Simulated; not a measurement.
Input file:

```
crystal:
  lattice:
    - [3.0381738569, 0.0, 0.0]
    - [0.0, 3.381823342, 0.0]
    - [0.0, 0.0, 3.1240862282]
  atoms:
    - { symbol: Ti, position: [0.0, 0.0, 0.0] }
    - { symbol: Al, position: [0.5, 0.5, 0.5] }
basis:
  ecutwfc: 520.0
kpoints:
  mp_grid: { grid: [14, 14, 14] }
hamiltonian:
  xc: lda
  pseudopotentials: { kind: paw, paw: { folder: soft_1 } }
scf:
  occupations: { method: gaussian, width: 0.15 }
output:
  forces: true
  stress: true
  eigenvalues: true
  write_density: true
  write_potential: true
  elf: true
  volumetric_format: npy
```

Launched as:

```sh
dft run input.yaml --threads 1 --pin off --max-ram 2048MiB --backend cpu --events-out ev --progress --plain --runs-dir out
```

Below, planes, directions and counts refer to the conventional cell (a = 3.04 Å, b = 3.12 Å, c = 3.38 Å, α = 90.00°, β = 90.00°, γ = 90.00°).

Space group Pmmm; a structure from a database of computed crystals, not necessarily the ambient phase; changed on purpose from its base cell (normal strain along x -0.0275, normal strain along y +0.0825); computed pressure about −6 GPa in this cell; computed without spin polarisation; PAW files of the earlier set (soft_1).

The calculation used DFT LDA, scalar-relativistic, plane waves, PAW.

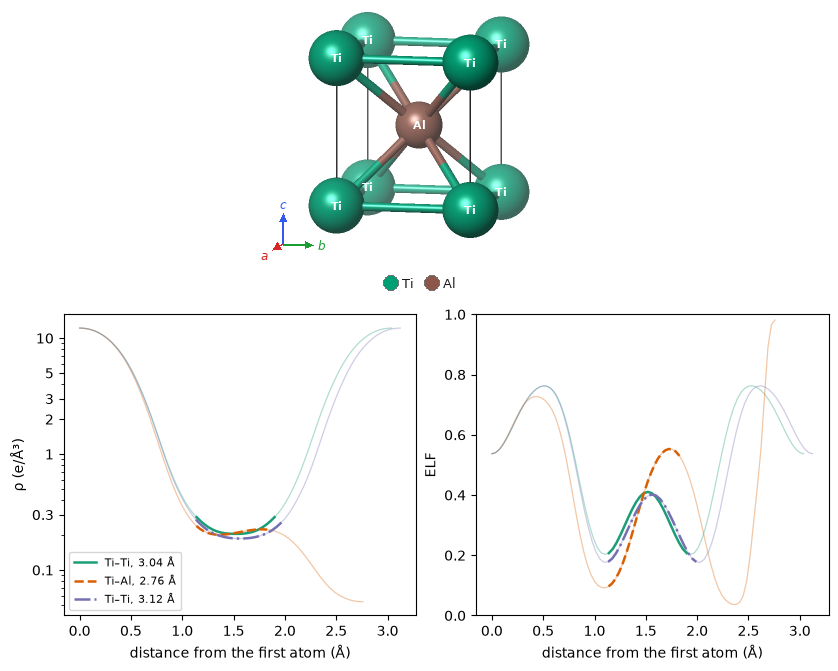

TiAl. Valence electron density and electron localisation function along straight lines between neighbouring atoms. Thin, pale parts lie inside the atomic spheres. The structure is drawn too.

The density is the valence pseudo-density of a PAW calculation; it isn't the true density close to the nuclei.

Compare the contacts.

Ti–Ti (3.04 Å): ρ is about 0.21 e/Å³ halfway; the ELF is about 0.40 at the midpoint.
Ti–Al (2.76 Å): ρ at the midpoint is about 0.2 e/Å³; the ELF is about 0.30 at the midpoint: no shared electron pair shows on this line.
Ti–Ti (3.12 Å): the density is about 0.19 e/Å³ at the midpoint; the ELF is about 0.40 at the midpoint.

Timing: the LDA single point behind this (2 atoms in its input) took 5.1 s on one thread of AMD EPYC 9R45 (Zen 5), with a peak memory of 0.56 GiB. The host was shared, and the program was a development build.
